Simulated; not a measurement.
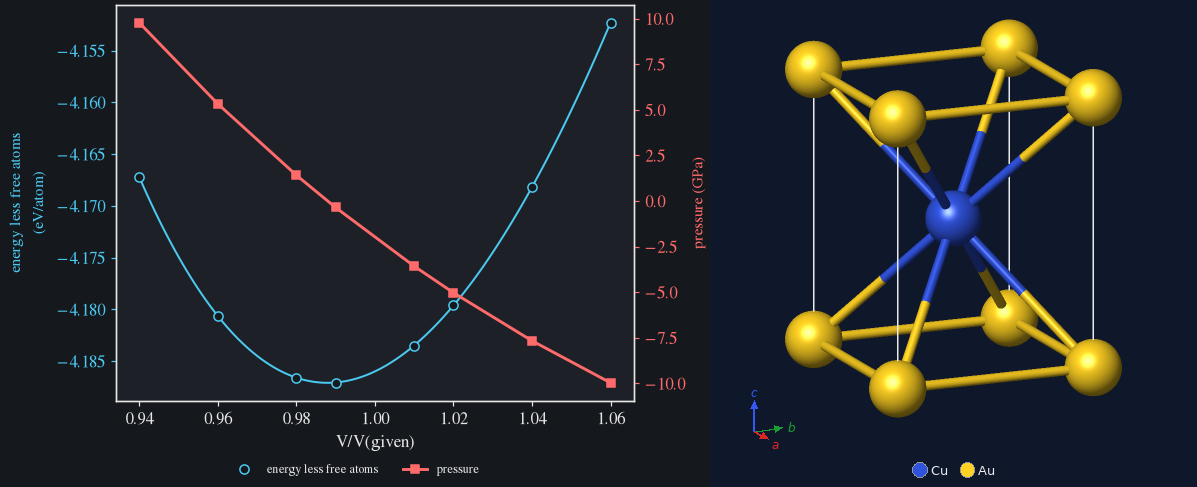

Method: periodic Kohn-Sham DFT of a crystal at fixed atoms, scaled to the stated factor times the given cell; pressure positive in compression, energy less spherical unpolarised free atoms. Level: PBEsol, no spin-orbit coupling.

- method: all-electron LAPW
- relativity: scalar
- k mesh: 13×13×10
- occupations: Fermi–Dirac
- smearing width: 0.05 eV
- basis error target: 0.25 (meV/atom)
- nucleus: Gaussian

Structure:
```cif
data_structure
_symmetry_space_group_name_H-M 'P 1'
_symmetry_Int_Tables_number 1
_cell_length_a 2.8000
_cell_length_b 2.8000
_cell_length_c 3.6700
_cell_angle_alpha 90.000
_cell_angle_beta 90.000
_cell_angle_gamma 90.000
_cell_volume 28.77
loop_
_atom_site_label
_atom_site_type_symbol
_atom_site_fract_x
_atom_site_fract_y
_atom_site_fract_z
_atom_site_occupancy
Cu1 Cu 0.50000 0.50000 0.50000 1
Au1 Au 0.00000 0.00000 0.00000 1
```

Energy less free atoms and pressure against V/V(given) for CuAu, space group P4/mmm (No. 123). The conventional cell is drawn beside the plot.

V(given) is 14.39 Å³/atom.

A third-order Birch–Murnaghan fit gives V0 = 14.21 Å³/atom, B0 = 171 GPa and B′ = 5.4. The energy less free atoms is −4.1672 eV/atom at V/V(given) 0.94 and −4.1523 eV/atom at 1.06; the lowest computed point is at V/V(given) 0.99 (−4.1871 eV/atom), in a single well. The pressure falls from 9.8 GPa at V/V(given) 0.94 to −10.0 GPa at 1.06, and changes sign near 0.99.

Keep in mind: no spin-orbit coupling on heavy atoms; the atomic fractions, and in a volume scan the shape, are frozen while scaling, which makes layered, chain and framework solids too stiff.

Run times: 7 timed runs behind this (inputs of 2 atoms) took 57 s to 1.9 min of wall time each (median 83 s), on one thread of Arm Neoverse V2 or Intel Xeon Platinum 8488C (Sapphire Rapids). Launch command: `dft run input.yaml --threads 1 --pin off --max-ram 3072MiB --backend cpu --events-out ev --progress --plain --runs-dir out`. The hosts were shared with other jobs. The program was a development build.
